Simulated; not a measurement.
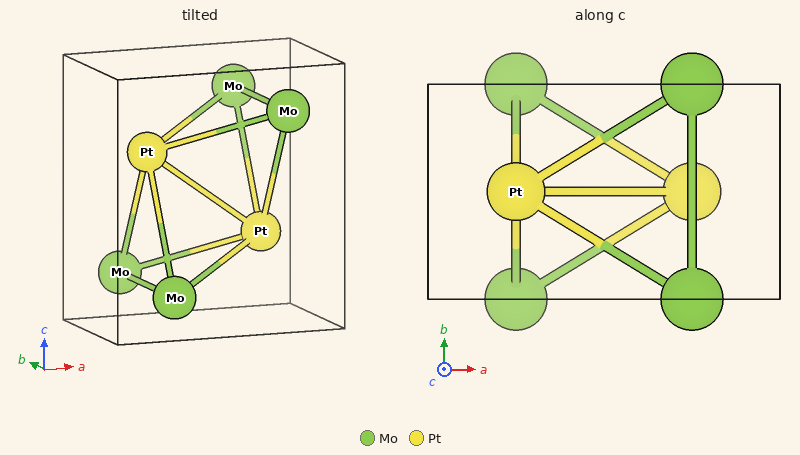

We look at a ball-and-stick model of the crystal slightly off an axis and along the c axis. The wireframe shows the conventional unit cell. Cell: a = 4.50 Å, b = 2.75 Å, c = 4.97 Å, α = 90.00°, β = 90.00°, γ = 90.00°.

Origin of the cell: a structure listed in the Materials Project. Earlier steps of the study may have refined or changed the cell and positions. It was run through an electronic-structure code as a DFT input.

Question: What structure is drawn here?

Answer: The structure is one of MoPt. Symmetry: Pmma (No. 51), primitive orthorhombic lattice. The cell holds 4 atoms (2 Mo, 2 Pt), Z = 2. The neighbours of Mo are eight Pt and four Mo in an anticuboctahedral arrangement (about 2.8 Å to Pt, 2.8 Å to Mo). The coordination shell of Pt holds eight Mo and four Pt in an anticuboctahedral arrangement (about 2.8 Å to Mo, 2.8 Å to Pt). The bonds build a three-dimensional framework.

All computed values are from DFT r2SCAN, scalar-relativistic, plane waves, PAW. Settings: a 500 eV plane-wave basis, Brillouin-zone sampling on a 10×16×8 mesh, Gaussian smearing of 0.1 eV, no spin polarisation.

Question: Does it come out as a metal, or with a gap?

Answer: A metal: bands cross the Fermi level.

Question: How charged are the atoms, by the Bader scheme?

Answer: Mo +0.84 e; Pt -0.84 e.

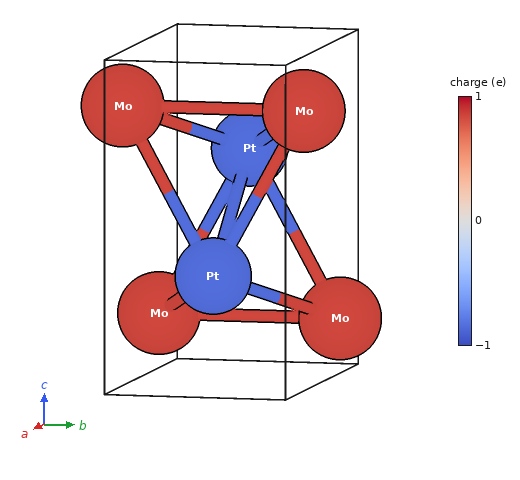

The atoms coloured by those charges. The run's cell of 4 atoms is drawn.

Question: Are forces and stress small enough to call this relaxed?

Answer: No. The largest force is 0.06 eV/Å, on Pt. The pressure is -4.7 GPa, so the cell would contract.

Cost: the r2SCAN single point behind this (4 atoms in its input) took 2 min on one thread of Intel Xeon 6975P-C (Granite Rapids). The command was `dft run input.yaml --threads 1 --pin off --max-ram 2560MiB --backend cpu --events-out ev --progress --plain --runs-dir out`. The host was shared with other jobs. The program was a development build.
